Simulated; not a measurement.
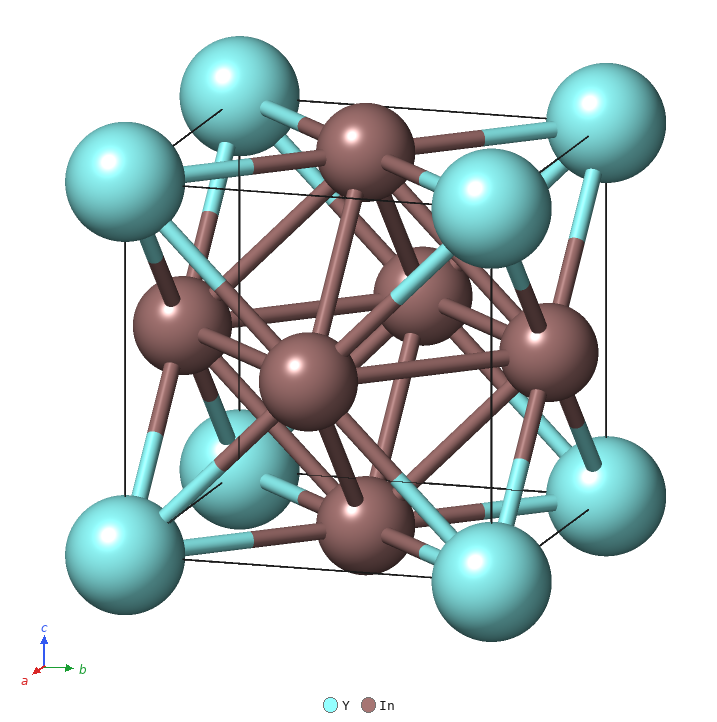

The figure gives a ball-and-stick picture of the atoms, viewed slightly off an axis. The conventional unit cell is drawn as a box. Cell: a = 4.56 Å, b = 4.56 Å, c = 4.56 Å, α = 90.00°, β = 90.00°, γ = 90.00°.

The initial geometry was a structure as deposited in the Crystallography Open Database. Earlier steps of the study, as a rule a relaxation of our own, may have changed the cell and positions, so they can lie some per cent off the listed ones. A calculation with the program used it as input.

### What can be read from this drawing?

The formula is YIn$_{3}$. It belongs to space group Pm-3m (No. 221) and has a primitive cubic lattice. It adopts the structure known as Cu₃Au (L1₂) type. Cell content 1 Y, 3 In; Z = 1. Around each Y lie twelve In in a cuboctahedral arrangement at about 3.2 Å. Each In atom has eight In and four Y in a cuboctahedral arrangement (about 3.2 Å to In, 3.2 Å to Y) around it. The bonds build a three-dimensional framework.

The calculation: DFT PBEsol, scalar-relativistic, plane waves, PAW, with wavefunction cutoff 420 eV, a 10×10×10 mesh of k-points, Gaussian smearing of 0.1 eV, no spin polarisation.

### Is the electronic structure metallic or gapped?

A metal: bands cross the Fermi level.

### List the Bader charges.

Y +1.30 e; In -0.43 e.

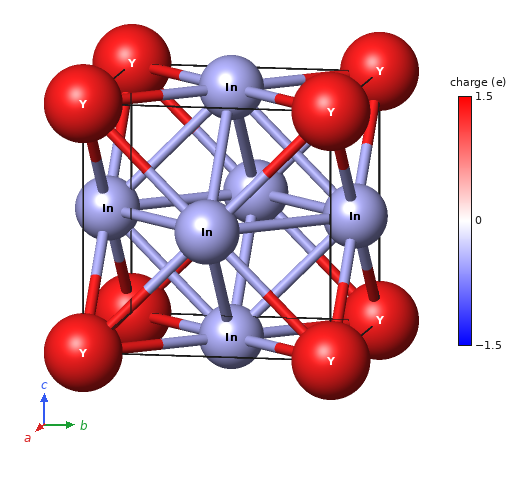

The atoms coloured by those charges. The run's cell of 4 atoms is drawn.

### Is the structure in equilibrium?

Yes. All forces vanish to within 0.01 eV/Å. The pressure is 0.0 GPa, close to zero.

A run of the PBEsol single point behind this (4 atoms in its input) took 75 s of wall time on one thread of Intel Xeon Platinum 8259CL (Skylake/Cascade Lake), with a peak memory of 0.54 GiB. Launch command: `dft run input.yaml --threads 1 --pin off --max-ram 2560MiB --backend cpu --events-out ev --progress --plain --runs-dir out`. The host was shared, so the time is rough. The program was a development build.
